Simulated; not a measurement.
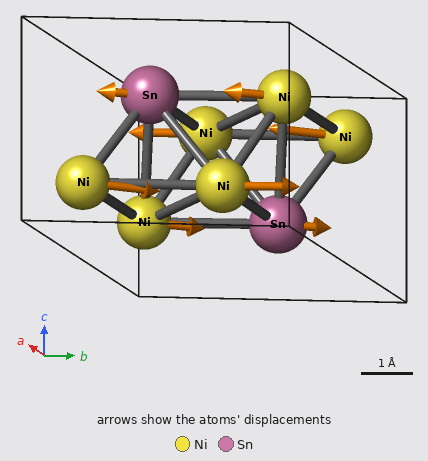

One vibrational mode of a crystal of Ni$_{3}$Sn at the zone centre. Displacements are drawn as orange arrows; their common scale and sign are arbitrary. Style: ball-and-stick. Shown: the cell of the calculation, from a free direction.

The calculation used DFT PBE, scalar-relativistic, plane waves, PAW.

Input file:
```yaml
crystal:
  lattice:
    - [5.3207927172, 0.0, 0.0]
    - [-2.6603963586, 4.6079416614, 0.0]
    - [0.0, 0.0, 4.2608705035]
  atoms:
    - { symbol: Ni, position: [0.8406171075, 0.6812342149, 0.25] }
    - { symbol: Ni, position: [0.1593828925, 0.8406171075, 0.75] }
    - { symbol: Ni, position: [0.3187657851, 0.1593828925, 0.25] }
    - { symbol: Ni, position: [0.1593828925, 0.3187657851, 0.75] }
    - { symbol: Ni, position: [0.8406171075, 0.1593828925, 0.25] }
    - { symbol: Ni, position: [0.6812342149, 0.8406171075, 0.75] }
    - { symbol: Sn, position: [0.3333333333, 0.6666666667, 0.25] }
    - { symbol: Sn, position: [0.6666666667, 0.3333333333, 0.75] }
basis:
  ecutwfc: 420
kpoints:
  mp_grid: { grid: [12, 12, 10] }
hamiltonian:
  xc: pbe
scf:
  occupations: { method: fermi_dirac, width: 0.15 }
output:
  eigenvalues: true
phonons:
  method: dfpt
  eigenvectors: true
  qmesh: [2, 2, 2]
  temperatures: { t_max: 1000, t_step: 100 }
  qpath:
    path:
      - [[0.0, 0.0, 0.0], [0.5, 0.0, 0.0], [0.33333333, 0.33333333, 0.0], [0.0, 0.0, 0.0], [0.0, 0.0, 0.5], [0.5, 0.0, 0.5], [0.33333333, 0.33333333, 0.5], [0.0, 0.0, 0.5]]
      - [[0.5, 0.0, 0.5], [0.5, 0.0, 0.0]]
      - [[0.33333333, 0.33333333, 0.5], [0.33333333, 0.33333333, 0.0]]
    npoints: 8
```

Run as
```bash
dft run input.yaml --threads 4 --pin off --max-ram 8192MiB --backend cpu --events-out ev --progress --plain --runs-dir out
```

The frequencies depend somewhat on the k-mesh and the smearing.

> What mode is this, and where does it lie in the spectrum?

This is the E₂g mode (doubly degenerate; one member of the set is drawn) at 123 cm⁻¹, optical level 3 of 14, counted from below, Raman-active by symmetry. Atoms of one kind move against one another, with no net shift of any sublattice; the kinetic energy is shared as Ni 81 %, Sn 19 %.

The PBE phonon run behind this took 44 min (wall time) on 4 threads of AMD EPYC 9R45 (Zen 5), with a peak memory of 6.5 GiB. The host was shared, so the time is rough. The program was a development build.
